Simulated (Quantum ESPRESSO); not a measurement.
**GaP: 7 runs along one coordinate**

System: GaP (2 atoms in the cell).
Method: Kohn-Sham DFT of a periodic cell, vdW-DF3-opt2, PseudoDojo 0.4.1 SR PBE standard, no spin polarisation (Quantum ESPRESSO 7.5).

The 7 runs differ only in the geometry, by an even scaling of the cell at fixed fractional positions. The structure derives from an entry of the Crystallography Open Database.

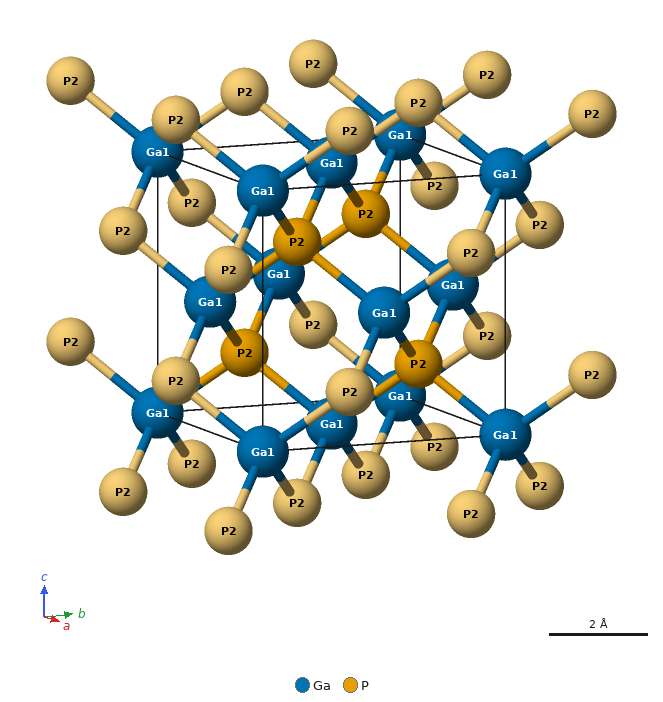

Figure 1. The structure of run 4 (ball-and-stick view of the cell 4 times as large as that of the calculation, set on its symmetry axes, seen slightly off an axis; neighbours outside the cell are drawn fainter; atoms are numbered from 1 in the order of the input).

### Input of run 4
```
&CONTROL
  calculation = 'scf'
  prefix = 'pwscf'
  outdir = './tmp'
  pseudo_dir = './pseudo'
  tprnfor = .true.
  tstress = .true.
  disk_io = 'low'
/
&SYSTEM
  ibrav = 0
  nat = 2
  ntyp = 2
  ecutwfc = 80
  nbnd = 15
  input_dft = 'vdw-df3-opt2'
  occupations = 'smearing'
  smearing = 'fd'
  degauss = 0.00367493
/
&ELECTRONS
  conv_thr = 4d-10
  electron_maxstep = 120
  mixing_beta = 0.5
/
ATOMIC_SPECIES
Ga    69.7230 Ga.upf
P     30.9738 P.upf
CELL_PARAMETERS angstrom
   0.0000000000    2.7252500000    2.7252500000
   2.7252500000    0.0000000000    2.7252500000
   2.7252500000    2.7252500000    0.0000000000
ATOMIC_POSITIONS crystal
Ga     0.0000000000    0.0000000000    0.0000000000
P      0.7500000000    0.7500000000    0.7500000000
K_POINTS automatic
8 8 8 0 0 0
```

### File pp_density.in of run 4
```
&INPUTPP
  prefix = 'pwscf'
  outdir = './tmp'
  filplot = 'density.dat'
  plot_num = 0
/
&PLOT
  nfile = 1
  filepp(1) = 'density.dat'
  iflag = 3
  output_format = 6
  fileout = 'density.cube'
/
```

### File pp_potential.in of run 4
```
&INPUTPP
  prefix = 'pwscf'
  outdir = './tmp'
  filplot = 'potential.dat'
  plot_num = 11
/
&PLOT
  nfile = 1
  filepp(1) = 'potential.dat'
  iflag = 3
  output_format = 6
  fileout = 'potential.cube'
/
```

### File pp_elf.in of run 4
```
&INPUTPP
  prefix = 'pwscf'
  outdir = './tmp'
  filplot = 'elf.dat'
  plot_num = 8
/
&PLOT
  nfile = 1
  filepp(1) = 'elf.dat'
  iflag = 3
  output_format = 6
  fileout = 'elf.cube'
/
```

### File bands.in of run 4
```
&CONTROL
  calculation = 'bands'
  prefix = 'pwscf'
  outdir = './tmp'
  pseudo_dir = './pseudo'
  disk_io = 'low'
  verbosity = 'high'
/
&SYSTEM
  ibrav = 0
  nat = 2
  ntyp = 2
  ecutwfc = 80
  nbnd = 15
  input_dft = 'vdw-df3-opt2'
  occupations = 'smearing'
  smearing = 'fd'
  degauss = 0.00367493
/
&ELECTRONS
  conv_thr = 1d-08
  electron_maxstep = 120
  mixing_beta = 0.5
  diago_full_acc = .true.
/
ATOMIC_SPECIES
Ga    69.7230 Ga.upf
P     30.9738 P.upf
CELL_PARAMETERS angstrom
   0.0000000000    2.7252500000    2.7252500000
   2.7252500000    0.0000000000    2.7252500000
   2.7252500000    2.7252500000    0.0000000000
ATOMIC_POSITIONS crystal
Ga     0.0000000000    0.0000000000    0.0000000000
P      0.7500000000    0.7500000000    0.7500000000
K_POINTS crystal
60
 0.0000000000  0.0000000000  0.0000000000 1
 0.0625000000  0.0000000000  0.0625000000 1
 0.1250000000  0.0000000000  0.1250000000 1
 0.1875000000  0.0000000000  0.1875000000 1
 0.2500000000  0.0000000000  0.2500000000 1
 0.3125000000  0.0000000000  0.3125000000 1
 0.3750000000  0.0000000000  0.3750000000 1
 0.4375000000  0.0000000000  0.4375000000 1
 0.5000000000  0.0000000000  0.5000000000 1
 0.5000000000  0.0625000000  0.5625000000 1
 0.5000000000  0.1250000000  0.6250000000 1
 0.5000000000  0.1875000000  0.6875000000 1
 0.5000000000  0.2500000000  0.7500000000 1
 0.4375000000  0.3125000000  0.7500000000 1
 0.3750000000  0.3750000000  0.7500000000 1
 0.3375000000  0.3375000000  0.6750000000 1
 0.3000000000  0.3000000000  0.6000000000 1
 0.2625000000  0.2625000000  0.5250000000 1
 0.2250000000  0.2250000000  0.4500000000 1
 0.1875000000  0.1875000000  0.3750000000 1
 0.1500000000  0.1500000000  0.3000000000 1
 0.1125000000  0.1125000000  0.2250000000 1
 0.0750000000  0.0750000000  0.1500000000 1
 0.0375000000  0.0375000000  0.0750000000 1
 0.0000000000  0.0000000000  0.0000000000 1
 0.0625000000  0.0625000000  0.0625000000 1
 0.1250000000  0.1250000000  0.1250000000 1
 0.1875000000  0.1875000000  0.1875000000 1
 0.2500000000  0.2500000000  0.2500000000 1
 0.3125000000  0.3125000000  0.3125000000 1
 0.3750000000  0.3750000000  0.3750000000 1
 0.4375000000  0.4375000000  0.4375000000 1
 0.5000000000  0.5000000000  0.5000000000 1
 0.5250000000  0.4500000000  0.5250000000 1
 0.5500000000  0.4000000000  0.5500000000 1
 0.5750000000  0.3500000000  0.5750000000 1
 0.6000000000  0.3000000000  0.6000000000 1
 0.6250000000  0.2500000000  0.6250000000 1
 0.5833333333  0.2500000000  0.6666666667 1
 0.5416666667  0.2500000000  0.7083333333 1
 0.5000000000  0.2500000000  0.7500000000 1
 0.5000000000  0.2857142857  0.7142857143 1
 0.5000000000  0.3214285714  0.6785714286 1
 0.5000000000  0.3571428571  0.6428571429 1
 0.5000000000  0.3928571429  0.6071428571 1
 0.5000000000  0.4285714286  0.5714285714 1
 0.5000000000  0.4642857143  0.5357142857 1
 0.5000000000  0.5000000000  0.5000000000 1
 0.4821428571  0.4821428571  0.5357142857 1
 0.4642857143  0.4642857143  0.5714285714 1
 0.4464285714  0.4464285714  0.6071428571 1
 0.4285714286  0.4285714286  0.6428571429 1
 0.4107142857  0.4107142857  0.6785714286 1
 0.3928571429  0.3928571429  0.7142857143 1
 0.3750000000  0.3750000000  0.7500000000 1
 0.6250000000  0.2500000000  0.6250000000 1
 0.5937500000  0.1875000000  0.5937500000 1
 0.5625000000  0.1250000000  0.5625000000 1
 0.5312500000  0.0625000000  0.5312500000 1
 0.5000000000  0.0000000000  0.5000000000 1
```

Command:
```bash
OMP_NUM_THREADS=1 pw.x -in pw.in > pw.out
OMP_NUM_THREADS=1 pp.x -in pp_density.in > pp_density.out
OMP_NUM_THREADS=1 pp.x -in pp_potential.in > pp_potential.out
OMP_NUM_THREADS=1 pp.x -in pp_elf.in > pp_elf.out
OMP_NUM_THREADS=1 pw.x -in bands.in > bands.out
```

Run 6 has the same physical settings and fractional positions; its lattice vectors (Å) are:
```
   0.000000    2.761113    2.761113
   2.761113    0.000000    2.761113
   2.761113    2.761113    0.000000
```

### Results, with one run withheld

```csv
run,volume per atom (Å³),"free energy per atom, from the lowest run given (meV)",pressure (GPa),gap on the mesh (eV)
1,19.026,27.61,6.72,1.46
2,19.431,13.34,4.52,1.50
3,19.836,4.34,2.56,1.53
4,20.240,0.06,0.79,1.54
5,20.645,0.00,−0.79,1.48
6,21.050,?,?,?
7,21.455,10.84,−3.47,1.17
```

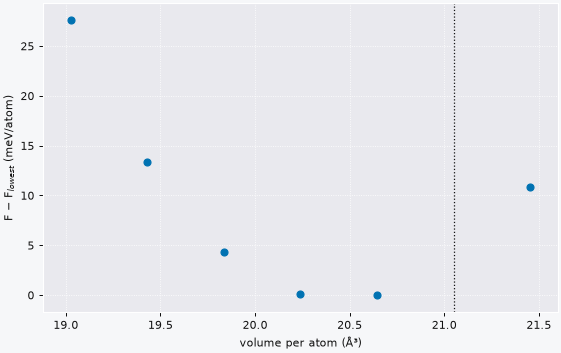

Figure 2. Free energy per atom of the runs given; the dotted line marks run 6.

Fit the runs given and predict run 6.

A cubic polynomial in V^(−2/3) (the Birch–Murnaghan form), fitted to the 6 runs given, misses them by under 0.01 meV per atom. With x = V^(−2/3) − 0.13536 Å⁻², it reads F = 1.227 + 2091.2 x + 6.4643e+05 x² + 1.2913e+06 x³ (meV per atom). At run 6 it gives 3.72 meV per atom, and the run itself gives 3.73. The slope of the fit gives a pressure −dF/dV of −2.17 GPa there, and the run prints −2.20 GPa. The fit has its minimum at 20.447 Å³ per atom, where V d²F/dV² gives 79.7 GPa: the bulk modulus at this level, since symmetry fixes the shape and the positions. The gap on the mesh lies between 1.17 eV (run 7) and 1.54 eV (run 4); run 6 has 1.33 eV. These are gaps of this functional on this mesh, which can miss the band edges; they aren't the measured gap.

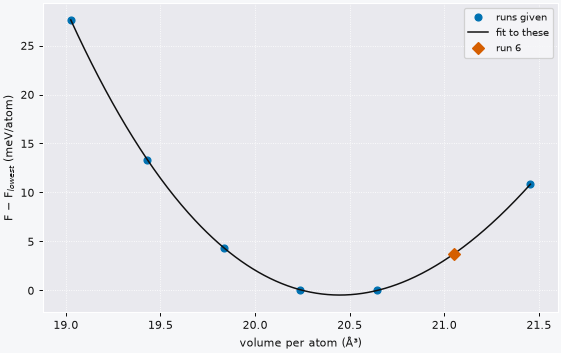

Figure 3. The fit and the withheld run.

### Some lines of the output (run 6)
```
[...]
     number of k points=    29  Fermi-Dirac smearing, width (Ry)=  0.0037
     total energy              =    -166.67114259 Ry
     total energy              =    -166.68247790 Ry
     total energy              =    -166.68283691 Ry
     total energy              =    -166.68289189 Ry
     total energy              =    -166.68289546 Ry
     total energy              =    -166.68289566 Ry
     total energy              =    -166.68289568 Ry
     total energy              =    -166.68289569 Ry
     the Fermi energy is     7.7221 ev
!    total energy              =    -166.68289569 Ry
     The total energy is F=E-TS. E is the sum of the following terms:
     Computing stress (Cartesian axis) and pressure
          total   stress  (Ry/bohr**3)                   (kbar)     P=      -22.04
```

Notes: The record of the run, not the program, notes: potentials made for another functional. Points of doubt noted for this run: potentials made for another functional.

Wall times with 2 atoms in the input: vdW-DF3-opt2 single point (6 runs), 90 to 93 s each; vdW-DF3-opt2 band structure, 6.1 min. They ran on one thread of Arm Neoverse V1. Each time covers all that its run computed. The hosts were shared with other jobs.
